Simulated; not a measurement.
Input of the run:

```yaml
crystal:
  lattice:
    - [5.0690738885, 0.0, 0.0]
    - [-2.5345369442, 4.3899467611, 0.0]
    - [0.0, 0.0, 8.55848854]
  atoms:
    - { symbol: Si, position: [0.3333333333, 0.6666666667, 0.4371258] }
    - { symbol: Si, position: [0.3333333333, 0.6666666667, 0.0628742] }
    - { symbol: Si, position: [0.6666666667, 0.3333333333, 0.5628742] }
    - { symbol: Si, position: [0.6666666667, 0.3333333333, 0.9371258] }
    - { symbol: O, position: [0.421258745, 0.0, 0.0] }
    - { symbol: O, position: [0.3333333333, 0.6666666667, 0.25] }
    - { symbol: O, position: [0.6666666667, 0.3333333333, 0.75] }
    - { symbol: O, position: [0.0, 0.578741255, 0.5] }
    - { symbol: O, position: [0.578741255, 0.578741255, 0.0] }
    - { symbol: O, position: [0.578741255, 0.0, 0.5] }
    - { symbol: O, position: [0.421258745, 0.421258745, 0.5] }
    - { symbol: O, position: [0.0, 0.421258745, 0.0] }
hamiltonian:
  xc: lda
  pseudopotentials: { kind: paw }
kpoints:
  mp_grid: { grid: [6, 6, 3] }
scf:
  occupations: { method: fermi_dirac, width: 0.05 }
  n_extra_bands: 30
output:
  forces: true
  stress: true
  eigenvalues: true
  dos: { projected: true, de: 0.05, nscf_kmesh: { grid: [9, 9, 5] } }
  write_density: true
  write_potential: true
  elf: true
  volumetric_format: npy
```

System: SiO$_{2}$, space group P6_322 (No. 182), 12 atoms in the cell.

Method: LDA, built-in PAW, no spin polarisation, no spin-orbit coupling, 6×6×3 k mesh in the self-consistent step, 420 eV cutoff, Fermi-Dirac smearing of 0.05 eV.

What will the density of states look like?

There is a gap; over the k points computed it is 5.41 eV. By projected weight, the top eV of the valence band is O p almost alone.

The density of states comes from the program's own step for it, whose mesh and broadening can differ from those of the self-consistent step. Odd divisions of the mesh miss points on the zone boundary, where band edges often lie, so the gap on the mesh can be too wide. The PAW data sets were made with another functional. LDA, GGA and most meta-GGA functionals understate gaps. The usual form of SiO2 is α-quartz.

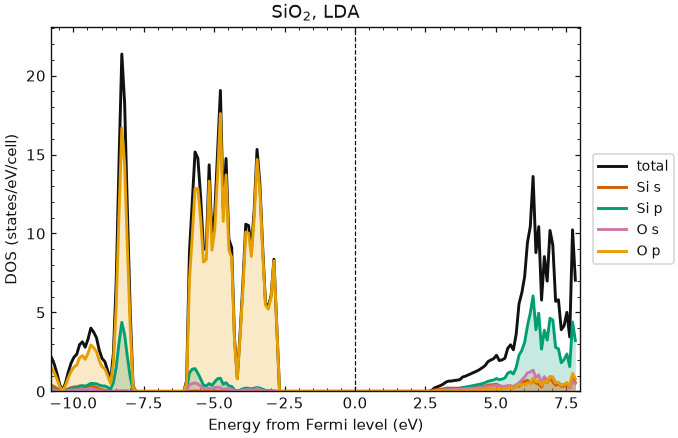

Density of states. Energies are counted from the Fermi level. The partial curves are projected on Löwdin-orthogonalised atomic shells.

The run behind this (12 atoms in its input) took 20 s (wall time) on 4 threads of Arm Neoverse V1, with a peak memory of 0.74 GiB. The command was `dft run input.yaml --threads 4 --pin off --max-ram 11264MiB --backend cpu --events-out ev --progress --plain --runs-dir out`. The host was shared with other jobs. The program was a development build.
